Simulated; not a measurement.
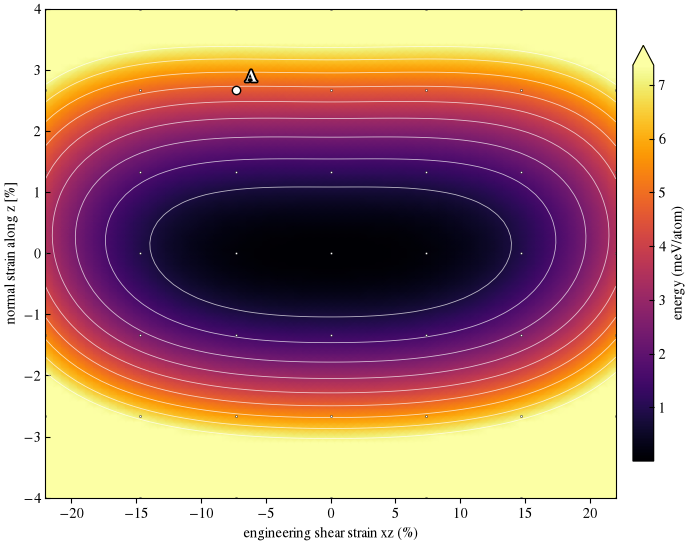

CaZn (Fm-3m, No. 225; 2 atoms in the cell). 
- The energy is mapped over two homogeneous strains (x, y and z along the cube axes).
- Coordinates scanned: (1) engineering shear strain xz; (2) normal strain along z.
- Nothing is relaxed (symmetry fixes all fractional coordinates).
- Grid: 7 × 7 points; 28 points were computed and 21 follow by symmetry.
- Points are written as (first, second).
- Energies are in meV/atom, from the lowest grid point.
- All numbers below come from an electronic-structure code, DFT PBE, scalar-relativistic, plane waves, PAW. Settings: cutoff 520 eV, k-mesh 12×12×12, gaussian smearing 0.15 eV, no spin polarisation.

In the figure: a smooth colour map with a few white contour lines, dots at the grid points, one colour for all values above the top of the scale, the point A. Between grid points the surface is interpolated.

Is A at rest? If not, where is it pushed?

Answer. A, at (−7.3 %, 2.67 %), is not a stationary point. The computed force is 0.013 meV/atom for each 1 % towards larger values of engineering shear strain xz and 3.3 meV/atom for each 1 % towards smaller values of normal strain along z.

Cost: the run behind this (2 atoms in its input) took 9.2 min of wall time on one thread of Arm Neoverse V2. The command was `dft run input.yaml --threads 1 --pin off --max-ram 2048MiB --backend cpu --events-out ev --progress --plain --runs-dir out`. The host was shared with other jobs. The program was a development build.
